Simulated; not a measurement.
This input was run:

```
crystal:
  lattice:
    - [2.30965611, 5.45465675, 0.0]
    - [2.30965611, -5.45465675, 0.0]
    - [0.0, 0.0, -7.43570125]
  atoms:
    - { symbol: In, position: [0.36364, 0.63636, 0.94763] }
    - { symbol: In, position: [0.63636, 0.36364, 0.44763] }
    - { symbol: In, position: [0.63636, 0.36364, 0.05237] }
    - { symbol: In, position: [0.36364, 0.63636, 0.55237] }
    - { symbol: Au, position: [0.78946, 0.21054, 0.75] }
    - { symbol: Au, position: [0.21054, 0.78946, 0.25] }
    - { symbol: Eu, position: [0.07593, 0.92407, 0.75] }
    - { symbol: Eu, position: [0.92407, 0.07593, 0.25] }
kpoints:
  mp_grid: { grid: [5, 5, 3], shift: [0, 0, 0] }
  band_path:
    path:
      - [0.0, 0.0, 0.0]
      - [0.5, -0.5, 0.0]
      - [0.70517712, -0.29482288, 0.0]
      - [0.29482288, 0.29482288, 0.0]
      - [0.0, 0.0, 0.0]
      - [0.0, 0.0, -0.5]
      - [0.29482288, 0.29482288, -0.5]
      - [0.70517712, -0.29482288, -0.5]
      - [0.5, -0.5, -0.5]
      - [0.5, -0.5, 0.0]
      - [0.0, 0.0, 0.0]
    npoints: 6
magnetization:
  spin_polarized: true
scf:
  occupations: { method: fermi_dirac }
  lower_state_search: "off"
  max_iter: 200
hamiltonian:
  pseudopotentials: { kind: paw }
  xc: pbe
basis:
  ecutwfc: 420
  fft_grid_basis: typed
output:
  forces: true
  stress: true
  eigenvalues: true
  bader: true
  populations: true
  elf: true
  write_potential: true
  volumetric_format: npy
  dos:
    e_range: [-12, 8]
    de: 0.05
    projected: { site_lists: { Au: [Au], Eu: [Eu], In: [In] } }
checkpoint:
  read: saved_state
```

What Bader charges does it give?

The Bader charges are Eu +1.22 e, In +0.02 e and Au −1.25 e. Summed over the cell, Eu gives up most (2.4 e) and Au takes most (2.5 e). Au has the largest basins, 26.2 Å³ on average, and Eu the smallest, 20.9 Å³.

The atoms aren't at rest in this cell (largest force 0.4 eV/Å), so the relaxed material can differ. The cell is at 5 GPa in this functional. Spin-orbit coupling is left out, which matters for Au and Eu.

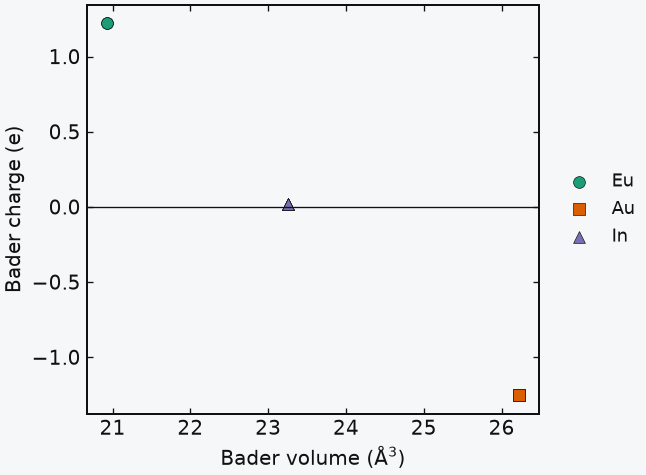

Bader charges of the atoms (positive: electrons lost), against the volumes of their basins.

The picture comes from a calculation with the program.

Run time: the run behind this (8 atoms in its input) took 2.6 min of wall time on one thread (processor not recorded). The program was a development build.
